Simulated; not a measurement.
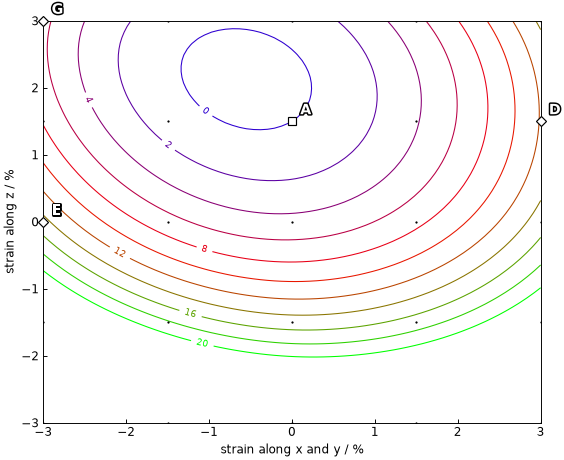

CaH₂O₂ (P-3m1, No. 164; 5 atoms in the cell). 
- The cell is strained homogeneously, by one strain along x and y and another along z, with fractional coordinates fixed (x along [1 0 0], z along [0 0 1] of the conventional cell).
- First axis: strain along x and y. Second axis: strain along z.
- The grid has 5 × 5 points.
- All energies are given in meV/atom relative to the lowest grid point.
- The reference cell is the one listed in the database, not relaxed at this level.
- Computed with DFT PBE+D3(BJ), scalar-relativistic, plane waves, PAW. Settings: cutoff 420 eV, k-mesh 9×9×6 in the order of the run's cell vectors, gaussian smearing 0.05 eV, no spin polarisation.

Drawn: contour lines labelled in meV/atom (none above 20), dots at the grid points, lettered points. Between grid points the surface is interpolated.

**Is E the lowest point of the computed grid?**

No. E lies 14.6 meV/atom above the lowest grid point, which is at strain along x and y = 0.0 %, strain along z = 1.5 %.

**Rank the lettered points by energy, lowest first.**

A (0.0 meV/atom), G (6.5 meV/atom), D (12.1 meV/atom), E (14.6 meV/atom).
